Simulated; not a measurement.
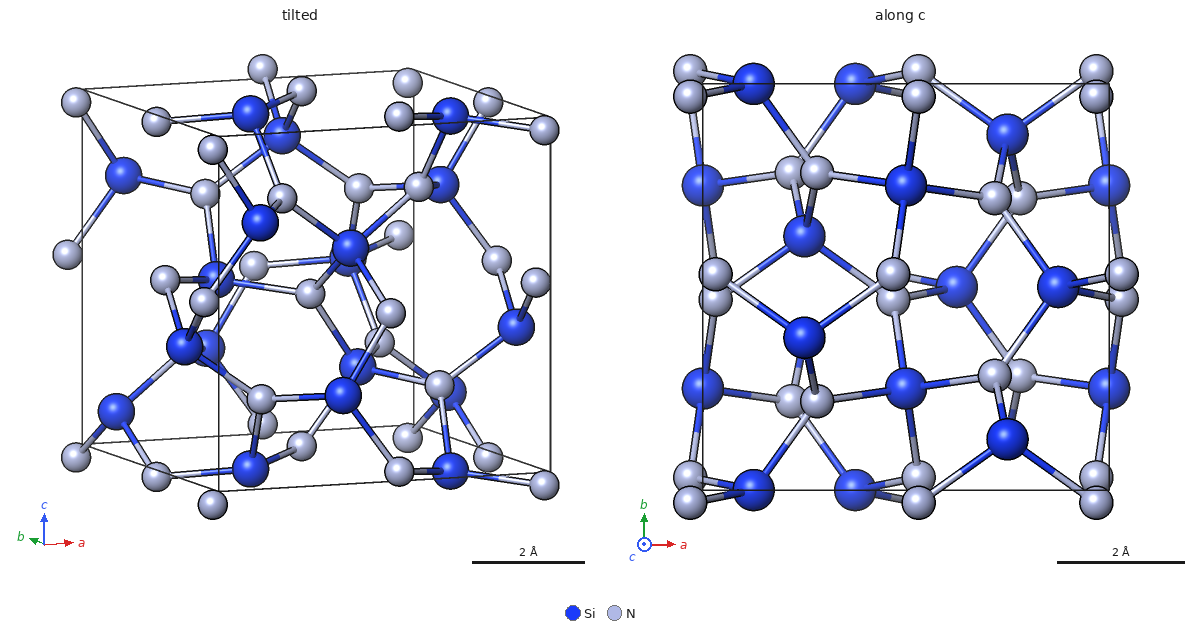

Structure drawing (ball-and-stick), viewed slightly off an axis and along the c axis. The edges of the conventional unit cell are marked.

Si₃N₄, space group I-43d (No. 220), a = 6.443 Å, b = 6.443 Å, c = 6.443 Å, α = 90.00°, β = 90.00°, γ = 90.00°. Origin of the cell: a structure listed in the Materials Project. Earlier steps of the study, as a rule a relaxation of our own, may have changed the cell and positions, so they can lie some per cent off the listed ones. It went into a calculation with the program.

This one geometry was computed with an electronic-structure code (DFT, plane waves, PAW) at four levels of theory: PBE0, r2SCAN, PBE and HSE06. It was relaxed beforehand with r2SCAN.

Which level gives the highest pressure at this volume, and what does that say about its equilibrium volume?

Answer. Highest: PBE (6.0 GPa), which points to the largest equilibrium volume. Lowest, with the smallest volume: PBE0 (-1.2 GPa) and HSE06 (-1.1 GPa). Levels within 0.5 GPa of each other can't be told apart.

How does the band gap change with the level of theory?

Answer. PBE: a gap of 4.12 eV, indirect; r2SCAN: a gap of 4.74 eV, indirect; HSE06: a gap of 5.52 eV, indirect; PBE0: a gap of 6.28 eV, indirect.

Collect the results in a table.

Answer.
| level | cutoff (eV) | k-mesh of the run's cell | gap (eV) | pressure (GPa) |
| --- | --- | --- | --- | --- |
| PBE0 | 420 | 4×4×4 | 6.28 | -1.2 |
| r2SCAN | 500 | 6×6×6 | 4.74 | 0.0 |
| PBE | 420 | 6×6×6 | 4.12 | 6.0 |
| HSE06 | 420 | 4×4×4 | 5.52 | -1.1 |

Gaps are taken on the k-mesh, the band path or extra points of each run.

Wall time of the runs with 14 atoms in the input: r2SCAN single point, 3.8 s; PBE band structure, 4.3 s; HSE06 single point, 43 s; PBE0 single point, 45 s. They ran on one NVIDIA H100 GPU, with 2 threads of AMD EPYC 7R13 (Zen 3). This isn't a like-for-like benchmark. The hosts were shared, and the program was a development build.
